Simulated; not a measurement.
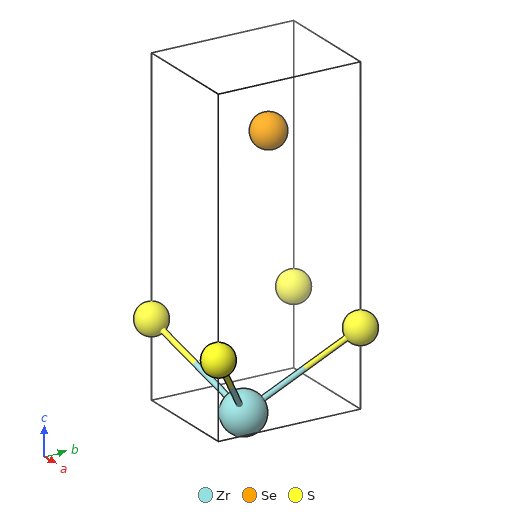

System: ZrSeS, space group P3m1 (No. 156). The picture shows the cell.

Starting cell:
```
CELL_PARAMETERS angstrom
3.75002 0.00000 0.00000
-1.87501 3.24762 0.00000
0.00000 0.00000 6.23482
ATOMIC_POSITIONS crystal
Zr 0.66667 0.33333 0.01251
Se 0.33333 0.66667 0.75338
S 0.00000 0.00000 0.23411
```

How it was computed, with an electronic-structure code: deformation of a crystal at fixed volume, lengths along the axis scaled against those across it, fractional coordinates fixed, by plane-wave density functional theory with PAW datasets, free energies less that of the undisturbed cell, pressure positive in compression; scalar-relativistic. Level: PBEsol, no spin polarisation.

wave cutoff 420 eV; k mesh 9×9×6; occupations Gaussian; smearing width 0.05 eV; k shift (0, 0, 0) (mesh steps); start as given; path axial; axis direction (0, 0, 1) (Cartesian unit vector).

What does the calculation give for the energy change, pressure and gap on the k mesh against relative axial ratio? The relative axial ratio takes the values 0.80, 0.85, 0.92, 0.96, 1.00, 1.05, 1.10, 1.20, 1.30.

The energy change is 166 meV/atom at relative axial ratio 0.80 and 184 meV/atom at 1.30; the lowest computed point is at relative axial ratio 1.05 (−1 meV/atom), in a single well. The pressure goes from −4.913 GPa at relative axial ratio 0.80 to −2.015 GPa at 1.30, not monotonically, with a high of −1.669 GPa at 1.20. The gap on the k mesh is zero at relative axial ratio 1.20 and 1.30 and open elsewhere, at most 0.805 eV at 0.96.

| axial ratio relative to the start | energy change (meV/atom) | pressure (GPa) | gap on the k mesh (eV) |
| --- | --- | --- | --- |
| 0.80 | 166 | −4.913 | 0.430 |
| 0.85 | 100 | −4.136 | 0.643 |
| 0.92 | 35 | −3.237 | 0.789 |
| 0.96 | 12 | −2.816 | 0.805 |
| 1.00 | 0 | −2.457 | 0.650 |
| 1.05 | −1 | −2.088 | 0.381 |
| 1.10 | 13 | −1.804 | 0.104 |
| 1.20 | 80 | −1.669 | 0.000 |
| 1.30 | 184 | −2.015 | 0.000 |

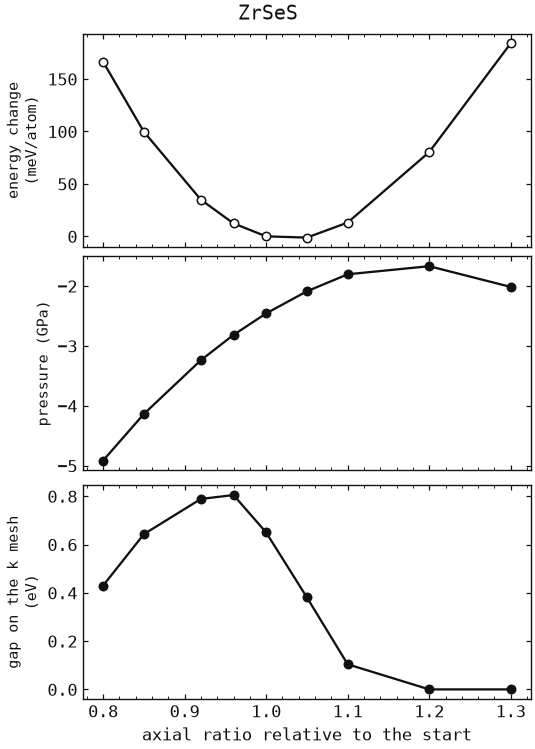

Caveats: gap closes along the scan on a mesh chosen for the insulator; odd k mesh can miss points on the zone edge; reference crystal is not relaxed; the atomic fractions, and in a volume scan the shape, are frozen while scaling, which makes layered, chain and framework solids too stiff.

Time and hardware: 9 of the runs behind this (PBEsol single point; inputs of 3 atoms) needed 14 to 17 s of wall time each (median 16 s), on one thread (processor not recorded). The program was a development build.
